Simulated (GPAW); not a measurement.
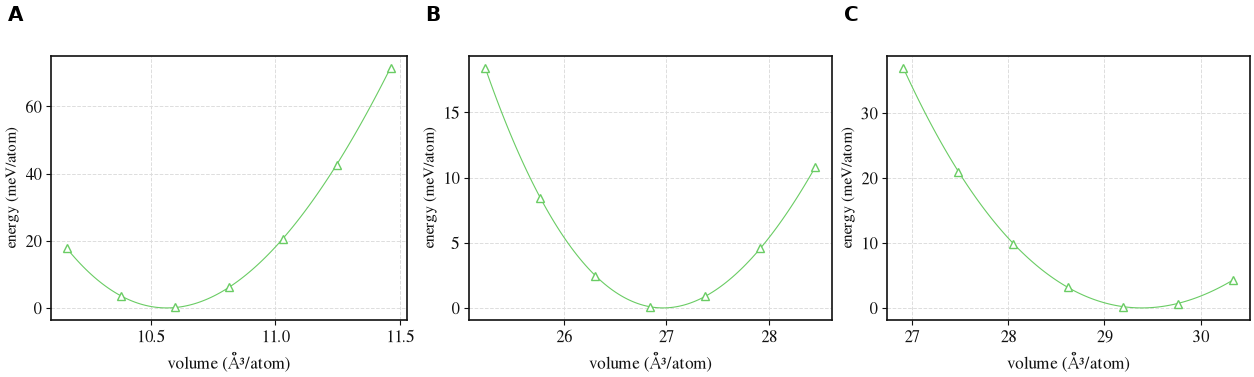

Each panel shows the energy against volume for one of these solids: GaSb, F-43m (No. 216); Sr₃SnO, Pm-3m (No. 221); TaN, Fm-3m (No. 225).

Computed with GPAW 26.7.0: PAW DFT in plane waves, on a grid or in atomic orbitals, no spin polarisation; energies at scaled volumes of the given cell, shape and fractions fixed, counted from the fit's minimum, third-order Birch-Murnaghan fit. Level: PBE with D3.

### Which panel belongs to which solid?

A is TaN (energy from 0.13 meV/atom to 71.53 meV/atom, V0 10.56 Å³/atom, B0 349 GPa); B is Sr₃SnO (energy from 0.08 meV/atom to 18.43 meV/atom, V0 26.97 Å³/atom, B0 46.8 GPa); C is GaSb (energy from 0.19 meV/atom to 36.98 meV/atom, V0 29.39 Å³/atom, B0 47.8 GPa).

Time and hardware: 3 timed runs behind this (PBE+D3 equation of state; inputs of 2 to 5 atoms) took 65 s to 7.5 min of wall time each, on one thread of Arm Neoverse V1. The hosts were shared with other jobs.
